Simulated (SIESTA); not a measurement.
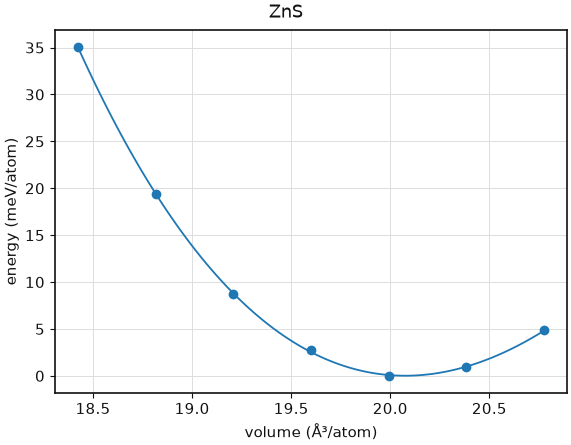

The picture above shows the energy against volume for ZnS, space group P6_3mc (No. 186).

Cell as given: a = 3.812 Å, b = 3.812 Å, c = 18.690 Å, α = 90.00°, β = 90.00°, γ = 120.00°; 12 atoms.

How it was computed, with SIESTA 5.4.2: DFT in numerical atomic orbitals with pseudopotentials, no spin polarisation; energies at scaled volumes of the given cell, shape and fractions fixed, counted from the fit's minimum, third-order Birch-Murnaghan fit. Level: RPBE with D3.

k mesh 6×6×1; occupations Fermi–Dirac; smearing width 0.05 eV; potentials PseudoDojo 0.4 standard NC; program settings basis DZP, mesh cutoff 800 Ry.

Tabulate the plotted points.

```csv
volume (Å³/atom),energy (meV/atom)
18.42,35.09
18.82,19.34
19.21,8.76
19.60,2.73
19.99,-0.03
20.38,0.92
20.78,4.85
```

Caveats: short basis over semicore shells; valence orbitals made in semicore potential; the atomic fractions, and in a volume scan the shape, are frozen while scaling, which makes layered, chain and framework solids too stiff.

The RPBE+D3 equation of state behind this (12 atoms in its input) needed 12 min (wall time) on one thread of Arm Neoverse V1. The host was shared with other jobs, which can slow a run.
